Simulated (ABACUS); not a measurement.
## A series of single points on PbTe

System: PbTe (Fm-3m, 2 atoms in the cell).
Method: Kohn-Sham DFT of a periodic cell, PBE, PseudoDojo NC SR 0.4.1 PBE standard, no spin polarisation (ABACUS 3.10.1).

The 7 runs differ only in the geometry, by an even scaling of the cell at fixed fractional positions. The structure derives from an entry of the Crystallography Open Database.

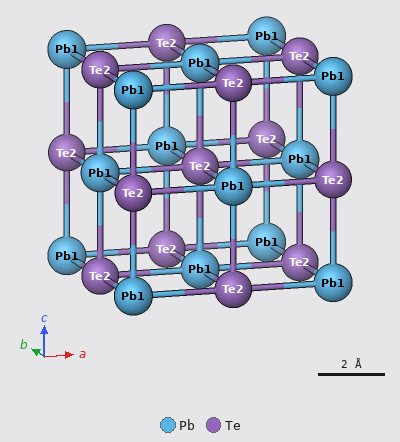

Figure 1. The structure of run 4 (ball-and-stick view of the cell 4 times as large as that of the calculation, set on its symmetry axes, seen slightly off an axis; atoms are numbered from 1 in the order of the input).

### The input of run 4
```
INPUT_PARAMETERS
suffix              TePb
calculation         scf
basis_type          lcao
pseudo_dir          ./
orbital_dir         ./
symmetry            1
dft_functional      pbe
ecutwfc             100
pseudo_rcut         10
nspin               1
nbands              19
ks_solver           genelpa
smearing_method     fd
smearing_sigma      0.00367493
scf_thr             1e-07
scf_nmax            100
mixing_type         broyden
mixing_beta         0.7
cal_force           1
cal_stress          1
out_mul             1
```

### File STRU of run 4
```
ATOMIC_SPECIES
Pb 207.2000 Pb.upf
Te 127.6000 Te.upf

NUMERICAL_ORBITAL
Pb_confined-atom_8au_2s2p2d.orb
Te_confined-atom_8au_2s2p2d.orb

LATTICE_CONSTANT
1.8897261246

LATTICE_VECTORS
0.0000000000 3.2310000000 3.2310000000
3.2310000000 0.0000000000 3.2310000000
3.2310000000 3.2310000000 0.0000000000

ATOMIC_POSITIONS
Direct

Pb
0.0
1
0.0000000000 0.0000000000 0.0000000000 1 1 1

Te
0.0
1
0.5000000000 0.5000000000 0.5000000000 1 1 1
```

### File KPT of run 4
```
K_POINTS
0
Gamma
7 7 7 0 0 0
```

Command:
```bash
OMP_NUM_THREADS=1 mpirun -np 4 abacus > log
```

Run 5 differs from it as follows:
```diff
-0.0000000000 3.2310000000 3.2310000000
-3.2310000000 0.0000000000 3.2310000000
-3.2310000000 3.2310000000 0.0000000000
+0.0000000000 3.2523979746 3.2523979746
+3.2523979746 0.0000000000 3.2523979746
+3.2523979746 3.2523979746 0.0000000000
```

### Results, with one run withheld

```tsv
run	volume per atom (Å³)	free energy per atom, from the lowest run given (meV)	pressure (GPa)	gap on the mesh (eV)
1	31.706	76.27	6.35	1.04
2	32.380	52.27	5.06	1.07
3	33.055	33.53	3.90	1.10
4	33.730	19.35	2.86	1.12
5	34.404	?	?	?
6	35.079	2.94	1.08	1.16
7	35.753	0.00	0.32	1.18
```

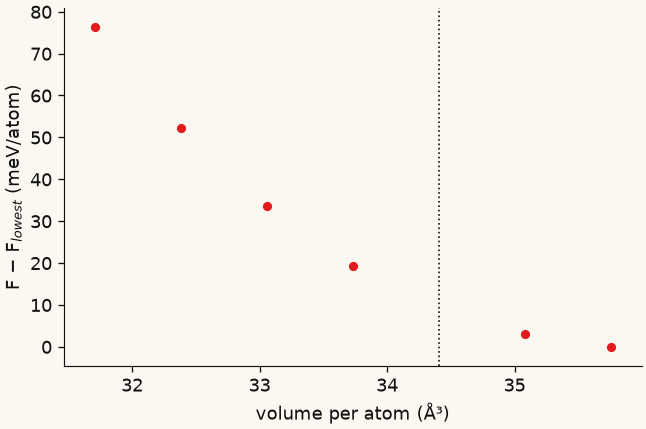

Figure 2. Free energy per atom of the runs given; the dotted line marks run 5.

Fit the runs given and predict run 5.

A cubic polynomial in V^(−2/3) (the Birch–Murnaghan form), fitted to the 6 runs given, misses them by at most 0.05 meV per atom. With x = V^(−2/3) − 0.09610 Å⁻², it reads F = 22.35 + 10126 x + 1.1491e+06 x² + 4.6692e+06 x³ (meV per atom). At run 5 it gives 9.30 meV per atom, and the run itself gives 9.23. The slope of the fit gives a pressure −dF/dV of 1.93 GPa there, and the run prints 1.93 GPa. The fit has no minimum inside this range. The gap on the mesh goes, without turning, from 1.04 eV in run 1 to 1.18 eV in run 7; run 5 has 1.14 eV. These are gaps of this functional on this mesh, which can miss the band edges; they aren't the measured gap.

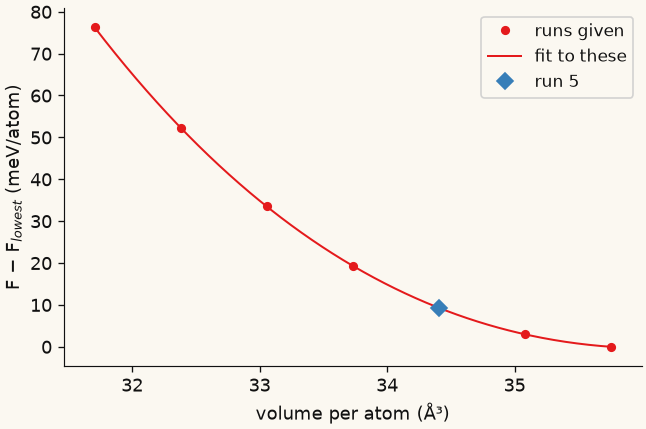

Figure 3. The fit and the withheld run.

### Some lines of the output (run 5)
```
[...]
 E_Fermi        0.6725225544         9.1501387732
 E_Fermi        0.6808781041         9.2638218596
 E_Fermi        0.6790395771         9.2388074154
 E_Fermi        0.6796405244         9.2469837238
 E_Fermi        0.6796932485         9.2477010713
 E_Fermi        0.6797273127         9.2481645396
 E_Fermi        0.6797320060         9.2482283949
 E_Fermi        0.6797322332         9.2482314859
 E_KS(sigma->0) -350.5284147812      -4769.1837519311
 E_Fermi        0.6797322327         9.2482314791
 final etot is -4769.1837523 eV
 EFERMI = 9.2482314791 eV
 TOTAL-PRESSURE: 19.274923 KBAR
 !FINAL_ETOT_IS -4769.1837523284866620 eV
```

Notes: Points of doubt noted for this run: home made orbitals. Spin–orbit coupling is left out, which matters for Pb.

Wall time of the runs with 2 atoms in the input: PBE equation of state (6 runs), 3.6 to 3.8 s each; PBE single point, 3.9 s. They ran on 4 MPI ranks of AMD EPYC 9B45 (Zen 5). Each time covers all that its run computed. The hosts were shared with other jobs.
